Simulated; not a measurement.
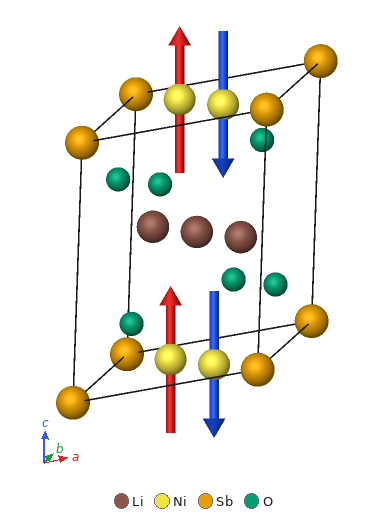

We look at a spheres-only model of the crystal slightly off an axis. One simulation cell is framed, with atoms on its boundary repeated. Arrows are the site magnetic moments above 0.25 μB (those induced on non-metal atoms are left out); longer means larger, and red and blue are up and down (without spin-orbit coupling the axis itself is arbitrary).

This is one of several states within 2 meV/atom of each other for Li3Ni2SbO6. The numbers come from an electronic-structure code, DFT, PAW plane waves, PBE+U, using plane waves to 420 eV, k-grid 4×4×4, Fermi-Dirac smearing of 0.1 eV, U = 3.16 eV and J = 0.45 eV on Ni d, collinear spins.

Characterise the magnetic order.

Answer. Antiferromagnetic (within this cell). Site moments: 1 Ni +1.6 μB and 1 Ni −1.6 μB. The net spin moment of the whole cell is 0.0 μB.

The picture shows a measured structure from the Crystallography Open Database, scaled to 101.7 % of the listed volume; the geometry isn't optimised. An electronic-structure calculation with the program was run on it.

Cost: the run behind this (12 atoms in its input) took 14 s on 2 threads (processor not recorded). The program was a development build.
